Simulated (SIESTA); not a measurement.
**Li₃Sb: 7 runs along one coordinate**

System: Li₃Sb (Fm-3m, 4 atoms in the cell).
Method: Kohn-Sham DFT of a periodic cell, PBEsol, PseudoDojo 0.4 standard, converted to PSML, no spin polarisation (SIESTA 5.4.2).

The 7 runs differ only in the geometry, by an even scaling of the cell at fixed fractional positions. The structure derives from a Materials Project entry.

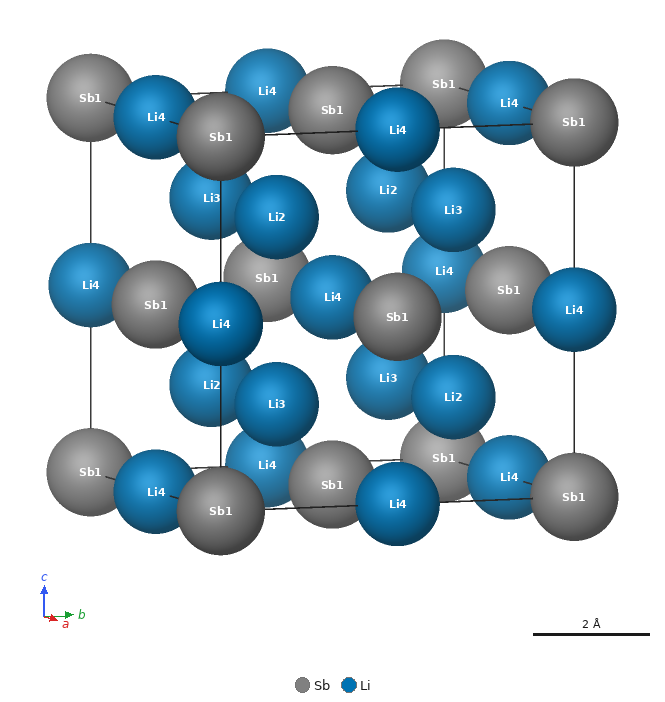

Figure 1. The structure of run 4 (spheres-only view of the cell 4 times as large as that of the calculation, set on its symmetry axes, seen slightly off an axis; atoms are numbered from 1 in the order of the input). An atom can appear more than once, as a periodic image.

**Input of run 4**
```
SystemName                      Li3Sb
SystemLabel                     Li3Sb
NumberOfSpecies                 2
NumberOfAtoms                   4
%block ChemicalSpeciesLabel
  1  51 Sb
  2   3 Li
%endblock ChemicalSpeciesLabel

LatticeConstant                 1.0 Ang
%block LatticeVectors
     0.0000000000     3.2724613356     3.2724613356
     3.2724613356     0.0000000000     3.2724613356
     3.2724613356     3.2724613356     0.0000000000
%endblock LatticeVectors
AtomicCoordinatesFormat         Fractional
%block AtomicCoordinatesAndAtomicSpecies
     0.0000000000     0.0000000000     0.0000000000  1  Sb
     0.2500000000     0.2500000000     0.2500000000  2  Li
     0.7500000000     0.7500000000     0.7500000000  2  Li
     0.5000000000     0.5000000000     0.5000000000  2  Li
%endblock AtomicCoordinatesAndAtomicSpecies

%block kgrid.MonkhorstPack
    7   0   0  0.0
    0   7   0  0.0
    0   0   7  0.0
%endblock kgrid.MonkhorstPack
XC.Functional                   GGA
XC.Authors                      PBEsol
PAO.BasisSize                   DZP
PAO.EnergyShift                 0.003 Ry
Mesh.Cutoff                     800 Ry
OccupationFunction              FD
ElectronicTemperature           0.05 eV
MaxSCFIterations                120
SCF.MustConverge                false
SCF.Mixer.Method                Pulay
SCF.Mixer.Weight                0.25
SCF.Mixer.History               8
SCF.DM.Tolerance                5.0e-05
SCF.H.Tolerance                 1.0e-03 eV
WriteForces                     true
Charge.Mulliken                 end
%block PAO.PolarizationScheme
  Li non-perturbative
%endblock PAO.PolarizationScheme
%block PAO.Basis
  Sb 4
  n=5 0 2
    5.972 0.000
  n=5 1 2
    7.842 0.000
  n=4 2 2
    3.490 0.000
  n=5 2 1
    7.842
  Li 3
  n=1 0 2
    2.788 0.000
  n=2 0 2
    9.500 0.000
  n=2 1 1
    9.500
%endblock PAO.Basis
```

Command:
```bash
siesta Li3Sb.fdf > Li3Sb.out 2>&1
```

Run 6 differs from it as follows:
```diff
-     0.0000000000     3.2724613356     3.2724613356
-     3.2724613356     0.0000000000     3.2724613356
-     3.2724613356     3.2724613356     0.0000000000
+     0.0000000000     3.3155249758     3.3155249758
+     3.3155249758     0.0000000000     3.3155249758
+     3.3155249758     3.3155249758     0.0000000000
```

**Results, with one run withheld**

| run | volume per atom (Å³) | free energy per atom, from the lowest run given (meV) | pressure (GPa) | gap on the mesh (eV) |
| --- | --- | --- | --- | --- |
| 1 | 16.471 | 4.41 | 1.83 | 0.81 |
| 2 | 16.822 | 1.36 | 1.00 | 0.80 |
| 3 | 17.172 | 0.00 | 0.28 | 0.79 |
| 4 | 17.522 | 0.42 | −0.40 | 0.78 |
| 5 | 17.873 | 2.04 | −1.06 | 0.77 |
| 6 | 18.223 | ? | ? | ? |
| 7 | 18.574 | 9.09 | −2.12 | 0.76 |

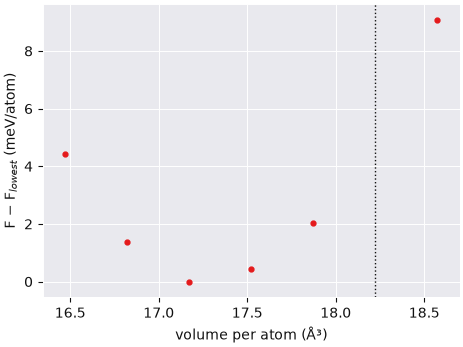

Figure 2. Free energy per atom of the runs given; the dotted line marks run 6.

Fit the runs given and predict run 6.

A cubic polynomial in V^(−2/3) (the Birch–Murnaghan form), fitted to the 6 runs given, misses them by at most 0.06 meV per atom. With x = V^(−2/3) − 0.14902 Å⁻², it reads F = 0.060869 − 231.11 x + 1.8558e+05 x² + 5.7999e+05 x³ (meV per atom). At run 6 it gives 5.02 meV per atom, and the run itself gives 5.00. The slope of the fit gives a pressure −dF/dV of −1.61 GPa there, and the run prints −1.62 GPa. The fit has its minimum at 17.275 Å³ per atom, where V d²F/dV² gives 34.5 GPa: the bulk modulus at this level, since symmetry fixes the shape and the positions. The gap on the mesh goes, without turning, from 0.81 eV in run 1 to 0.76 eV in run 7; run 6 has 0.76 eV. These are gaps of this functional on this mesh, which can miss the band edges; they aren't the measured gap.

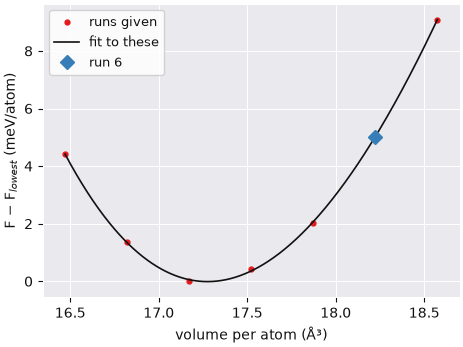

Figure 3. The fit and the withheld run.

**Some lines of the output (run 6)**
```
[...]
outcell: Cell volume (Ang**3)        :     72.8932
stepf: Fermi-Dirac step function
siesta: Etot    =     -3056.362934
siesta: FreeEng =     -3056.362955
        iscf     Eharris(eV)        E_KS(eV)     FreeEng(eV)     dDmax    Ef(eV) dHmax(eV)
siesta: E_KS(eV) =            -3056.4288
siesta: E_KS - E_eggbox =     -3056.4288
siesta: Etot    =     -3056.428777
siesta: FreeEng =     -3056.428792
siesta:         Fermi =      -6.504057
siesta: Cell volume =         72.893182 Ang**3
    Orbital volume contribution        =           5.987483 eV
```

Notes: Points of doubt noted for this run: mulliken charges of long orbitals. With a small basis of atomic orbitals these values can differ much from converged plane-wave results.

Timing: 7 timed runs behind this (PBEsol single point; inputs of 4 atoms) took 69 to 91 s of wall time each (median 83 s), on one thread of Arm Neoverse V1. The hosts were shared with other jobs.
